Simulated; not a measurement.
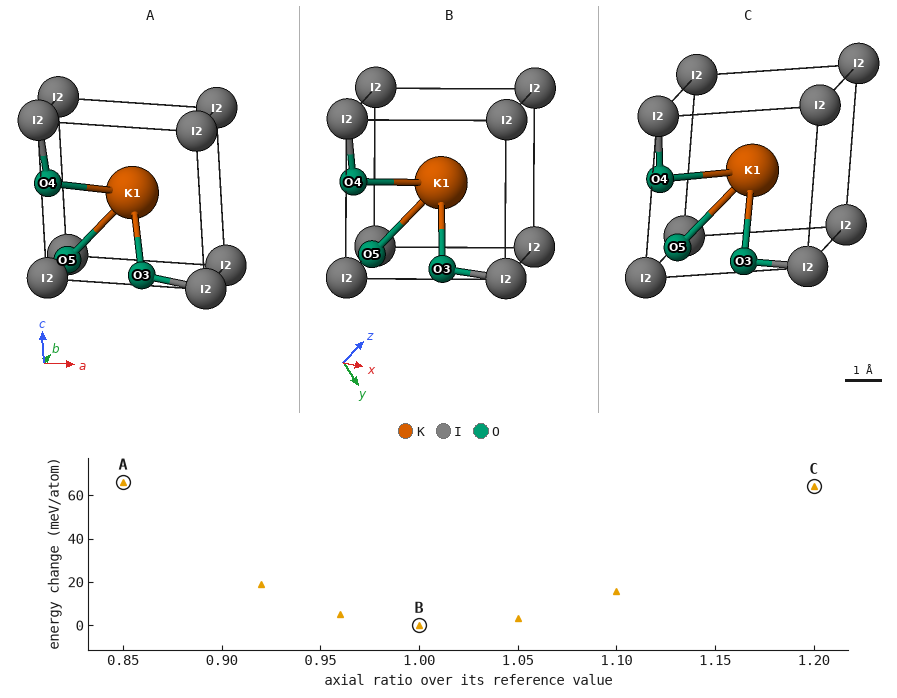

A scan of solid KIO3 (R3): the ratio of the cell's length along z to its lengths across, counted as 1 for the reference, is changed at fixed volume (a c/a path), with the atoms kept at their fractional coordinates. x, y and z are the Cartesian axes of the input. The lettered frames are marked on the plot. A ball-and-stick model of the cell of the calculation, seen slightly off an axis.

The calculation used DFT PBEsol, scalar-relativistic, plane waves, PAW. (plane-wave cutoff 420 eV; k-point mesh 6 × 6 × 6; occupations gaussian; smearing width 0.05 eV; no spin polarisation). Energies (free energies at the smearing named) are counted from the cell as listed in its source, which wasn't relaxed.

Question: What does the scan show?

Answer: The lowest computed point lies at the relative ratio 1.00 (0.0 meV/atom). The unrelaxed reference is under a pressure of −2.4 GPa. The distortion keeps the space group R3. At the relative ratio 1.20 the cell of the drawing goes a 4.522 → 4.572 Å, b 4.522 → 4.572 Å, c 4.522 → 4.572 Å, α 88.5° → 81.0°, β 88.5° → 81.0°, γ 88.5° → 81.0°.

Time and hardware: 7 of the runs behind this (PBEsol single point; inputs of 5 atoms) took 6.1 to 6.8 s of wall time each (median 6.6 s), on one thread (processor not recorded). Launch command: `dft run input.yaml --threads 1 --pin off --max-ram 1228MiB --backend cpu --events-out ev --progress --plain --runs-dir out`. The program was a development build.
